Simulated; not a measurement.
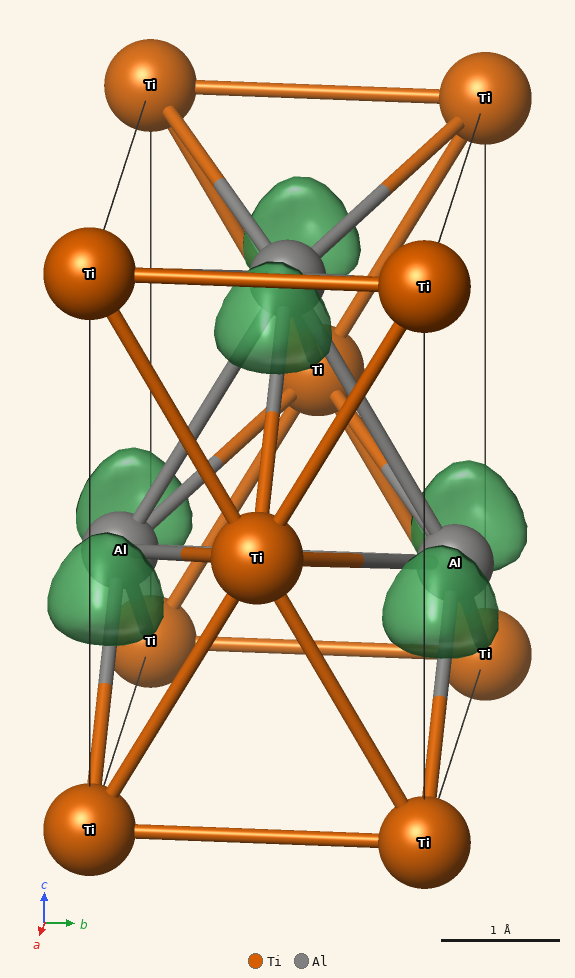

The picture shows: TiAl. Isosurface of the electron localisation function at 0.75 (green), seen at an oblique angle. Core shells and regions of very low density are left out. Sticks mark near contacts.

Space group Amm2; a structure from a database of computed crystals, not necessarily the ambient phase; changed on purpose from its base cell (strain +0.0150 x Voigt [0, 1, 0, 0, 0, 0], atoms carried along); computed pressure about −3 GPa in this cell; computed without spin polarisation.

Method: DFT r2SCAN, scalar-relativistic, plane waves, PAW.

In a PAW calculation such maps are meaningful between the atoms, not at the nuclei.

Question: Where are the electrons localised?

Answer: At this value the surface marks out four pockets between the atoms, centred on no nucleus (multi-centre or interstitial), counted in one cell of 4 atoms. Regions shared between cells count once.

Values along some short contacts:
Ti–Ti (2.87 Å): the ELF is about 0.25 at the midpoint: no shared electron pair shows on this line. Al–Al (2.87 Å): the ELF is about 0.60 at the midpoint.

The r2SCAN single point behind this (2 atoms in its input) took 1.8 min of wall time on one thread of Intel Xeon at 2.5 GHz (Skylake/Cascade Lake), with a peak memory of 0.71 GiB. The host was shared with other jobs. The program was a development build.
